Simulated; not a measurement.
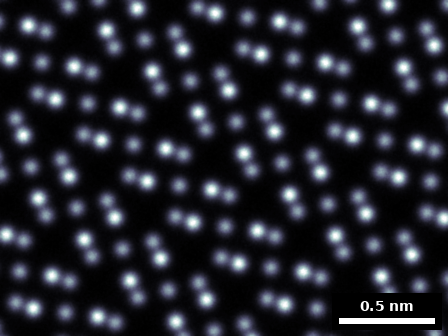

HAADF-like image of Rh2Se3 (Pbcn, No. 60). The image is simulated as a sum over atoms of Z^1.7, blurred by a 0.66 Å probe (no channelling). The probe carries 15 % of its weight in a tail 2.5 times as wide. Shot noise was added. Structure used: coordinates from a relaxation with DFT PBE, scalar-relativistic, plane waves, PAW.

```yaml
crystal:
  lattice:
    - [8.99759, 0.00000, 0.00000]
    - [0.00000, 6.38145, 0.00000]
    - [0.00000, 0.00000, 6.48782]
  atoms:
    - { symbol: Rh, position: [0.10775, 0.74769, 0.53279] }
    - { symbol: Rh, position: [0.39225, 0.75231, 0.03279] }
    - { symbol: Rh, position: [0.60775, 0.75231, 0.46721] }
    - { symbol: Rh, position: [0.89225, 0.74769, 0.96721] }
    - { symbol: Rh, position: [0.89225, 0.25231, 0.46721] }
    - { symbol: Rh, position: [0.60775, 0.24769, 0.96721] }
    - { symbol: Rh, position: [0.39225, 0.24769, 0.53279] }
    - { symbol: Rh, position: [0.10775, 0.25231, 0.03279] }
    - { symbol: Se, position: [0.15126, 0.60990, 0.89489] }
    - { symbol: Se, position: [0.34874, 0.89010, 0.39489] }
    - { symbol: Se, position: [0.65126, 0.89010, 0.10511] }
    - { symbol: Se, position: [0.84874, 0.60990, 0.60511] }
    - { symbol: Se, position: [0.84874, 0.39010, 0.10511] }
    - { symbol: Se, position: [0.65126, 0.10990, 0.60511] }
    - { symbol: Se, position: [0.34874, 0.10990, 0.89489] }
    - { symbol: Se, position: [0.15126, 0.39010, 0.39489] }
    - { symbol: Se, position: [0.00000, 0.04505, 0.75000] }
    - { symbol: Se, position: [0.50000, 0.45495, 0.25000] }
    - { symbol: Se, position: [0.00000, 0.95495, 0.25000] }
    - { symbol: Se, position: [0.50000, 0.54505, 0.75000] }
```

> Along which zone axis is the crystal seen: [110], [011], [010] or [021]? (Directions equivalent by symmetry count as one.)

[010]. The projected cells are 5.21 × 6.49 Å, 90° for [110]; 4.55 × 9.00 Å, 90° for [011]; 3.24 × 9.00 Å, 90° for [010]; 2.89 × 9.00 Å, 90° for [021], and the image repeats as the [010] one does.

The PBE cell relaxation behind this (20 atoms in its input) took 7.2 min of wall time on 4 threads of Arm Neoverse V1, with a peak memory of 3.3 GiB. The command was `dft run input.yaml --threads 4 --pin off --max-ram 10240MiB --backend cpu --events-out ev --progress --plain --runs-dir out`. The host was shared with other jobs. The program was a development build.
